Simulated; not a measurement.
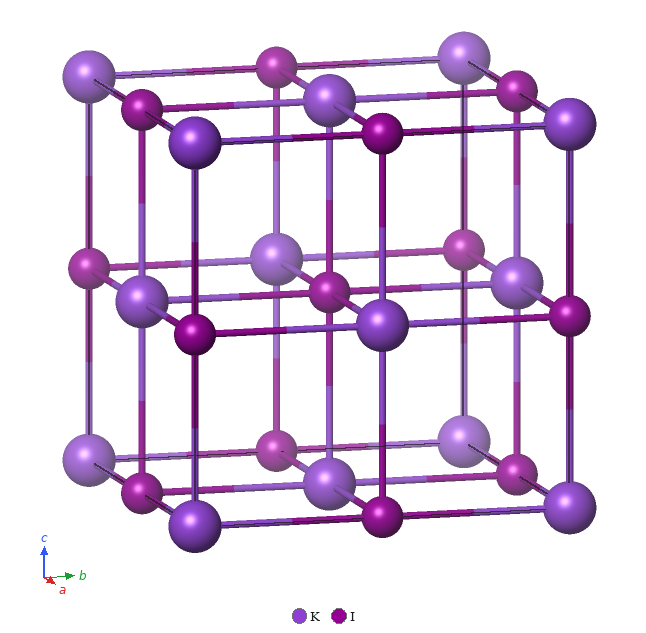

Crystal structure, ball-and-stick style, seen slightly off an axis. The edges of the conventional unit cell are marked. Cell: a = 7.09 Å, b = 7.09 Å, c = 7.09 Å, α = 90.00°, β = 90.00°, γ = 90.00°.

Provenance: a structure as deposited in the Crystallography Open Database. Earlier steps of the study may have refined or changed the cell and positions. The program was used for an electronic-structure calculation on it.

> What can be read from this drawing?

The formula is KI. The lattice is face-centred cubic and the space group Fm-3m (No. 225). The arrangement is known as rock salt (NaCl type). Counting shared atoms by their share gives 4 K, 4 I, or 8 atoms. The coordination shell of K holds six I in an octahedral arrangement at about 3.5 Å. Each I atom has six K in an octahedral arrangement at about 3.5 Å around it. The bonds build a three-dimensional framework.

Level of theory and settings: DFT r2SCAN, scalar-relativistic, plane waves, PAW, a cutoff energy of 500 eV, k-points about 0.26 Å⁻¹ apart, Gaussian smearing of 0.02 eV, no spin polarisation.

> What is the electronic character?

An insulator at this level, with a gap of 4.58 eV, direct.

> What are the atomic charges by Bader's partition?

K +0.84 e; I -0.84 e.

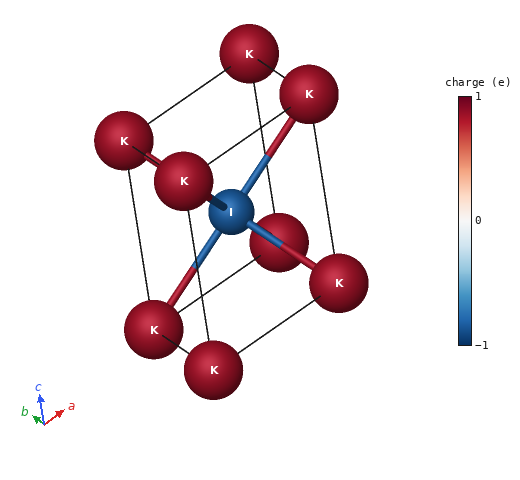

The atoms coloured by those charges. The run's cell of 2 atoms is drawn, so axes and origin can differ from the first picture.

> Does the calculation find this structure at rest?

Yes. All forces vanish to within 0.01 eV/Å. The pressure is 0.0 GPa, close to zero.

The r2SCAN single point behind this (2 atoms in its input) took 21 s on one thread of Arm Neoverse V1. The command was `dft run input.yaml --threads 1 --pin off --max-ram 2560MiB --backend cpu --events-out ev --progress --plain --runs-dir out`. The host was shared with other jobs. The program was a development build.
